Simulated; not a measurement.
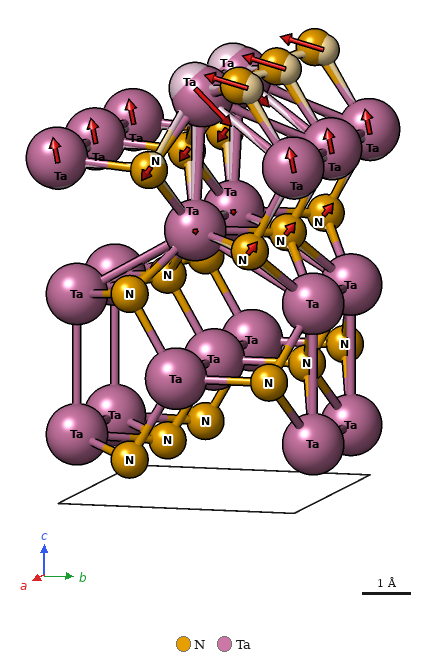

A constrained relaxation of a slab of composition TaN (cut from the P-62m phase). The starting structure is drawn faded, the final one solid; red arrows show the displacements, 5 times their true length.

Style: ball-and-stick. Shown: the 2 × 1 repeat of the cell, outlined in the plane, without the vacuum, slightly off an axis.

Case: clean slab, lower half held. The slab is the (1 0 0) face of TaN. 6 atoms are held fixed.

All numbers below come from DFT PBEsol, scalar-relativistic, plane waves, PAW. Set-up: plane-wave cutoff 420 eV; k-point mesh 10 × 6 × 1; occupations gaussian; smearing width 0.1 eV; no spin polarisation; dipole correction; atoms relaxed in a fixed cell; force threshold 0.03 eV/Å; at most 70 steps.

> What happened in the run?

The largest move is that of a Ta atom, 0.23 Å at 46° to the normal (−c side). Largest moves by element: Ta 0.23 Å, N 0.20 Å. The cell doesn't change. Near-neighbour distances that change, for instance: Ta–Ta 3.322 → 3.061 Å, N–Ta 2.153 → 1.949 Å, Ta–Ta 2.990 → 2.864 Å, Ta–Ta 3.322 → 3.425 Å. Among the angles between lasting bonds that change: Ta–N–Ta 84.5° → 96.0°, Ta–N–Ta 150.3° → 143.1°, Ta–N–Ta 104.9° → 99.0°. The energy falls by 0.704 eV per cell of the calculation in 6 geometry steps. Largest force component left free by the constraints: 3.7 eV/Å at the start, 0.0084 eV/Å at the end. Cost: 3.9 min on 2 threads of Arm Neoverse V2, with other jobs on the host, peak memory 0.83 GiB.
